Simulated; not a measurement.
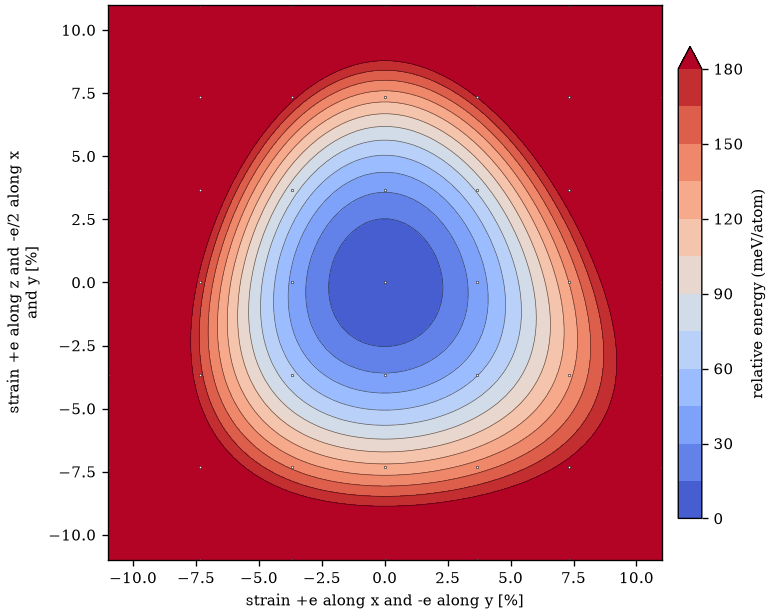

Rh (P6_3/mmc, No. 194; 4 atoms in the cell). The energy is mapped over two homogeneous strains (x along [1 0 0], y along [1 2 0], z along [0 0 1] of the conventional cell). The first coordinate is: strain +e along x and -e along y; the second: strain +e along z and -e/2 along x and y. Nothing is relaxed (fractional coordinates fixed). Grid: 7 × 7 points. Points are written as (first, second). Energies: meV/atom, counted from the lowest grid point. Computed with an electronic-structure code, DFT PBEsol, scalar-relativistic, plane waves, PAW. Settings: cutoff 420 eV, k-mesh 18×18×6 in the order of the run's cell vectors, gaussian smearing 0.15 eV, no spin polarisation.

In the figure: filled contours, dots at the grid points, one colour for all values above the top of the scale. Between grid points the surface is interpolated.

**Where is the minimum, and how stiff is the crystal against these two strains (in GPa)?**

The interpolated minimum is at 0.0 % and 0.0 %. Divided by the cell volume of 54.1 Å³, the second derivatives of the energy there are about 700 GPa along the first strain and 550 GPa along the second, with a cross term of about 0 GPa (clamped ions). Round the minimum the two coordinates are nearly uncoupled.

PAW datasets: the set soft_1.

Run time: the run behind this (4 atoms in its input) needed 17 min (wall time) on 2 threads of Arm Neoverse V1. Command: `dft run input.yaml --threads 2 --pin off --max-ram 4096MiB --backend cpu --events-out ev --progress --plain --runs-dir out`. The host was shared, so the time is rough. The program was a development build.
